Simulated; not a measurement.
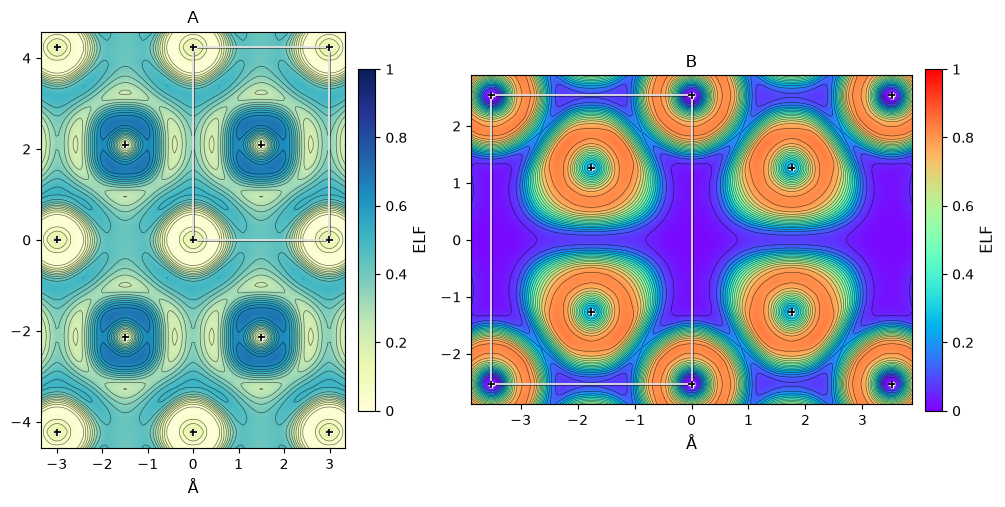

The ELF of 2 systems, each on a plane through atoms (crosses mark nuclei in the plane).

Method: DFT PBE, scalar-relativistic, plane waves, PAW.

System 1: ZrO2, the (010) plane of the conventional cell. Space group Immm; changed on purpose from its base cell (strain +0.0375 x Voigt [0, 0, 0, 1, 0, 0], atoms carried along); computed pressure about 7 GPa in this cell.

System 2: AlRu, the (101̄) plane of the conventional cell. Space group P4mm; changed on purpose from its base cell (all Al atoms moved +0.037 Å, as atom 1 along Cartesian [0 1 0]); computed pressure about 3 GPa in this cell; computed without spin polarisation.

```xyz
2
Lattice="0.0000 0.0000 2.9916 2.9916 0.0000 0.0000 0.0000 2.9916 0.0000" Properties=species:S:1:pos:R:3 pbc="T T T"
Al    0.0000    0.0375    0.0000
Ru    1.4958    1.4958    1.4958
```

Which map belongs to which system?

Answer. Panel A is system 2, AlRu: the plane holds Al and Ru. Al–Ru (2.57 Å): the ELF is about 0.40 at the midpoint. Panel B is system 1, ZrO2: the plane holds Zr and O. Zr–O (2.17 Å): the ELF peaks at about 0.85 in the valence shell of O, 0.6 Å from its nucleus, and drops to about 0.20 between the two atoms: no localised pair shows between them.

Time and hardware: of two timed runs behind this (PBE single point; inputs of 2 to 3 atoms), the shorter needed 2.4 s of wall time and the longer 9.8 s, on one thread of Intel Xeon Platinum 8488C (Sapphire Rapids). The hosts were shared, so the times are rough. The program was a development build.
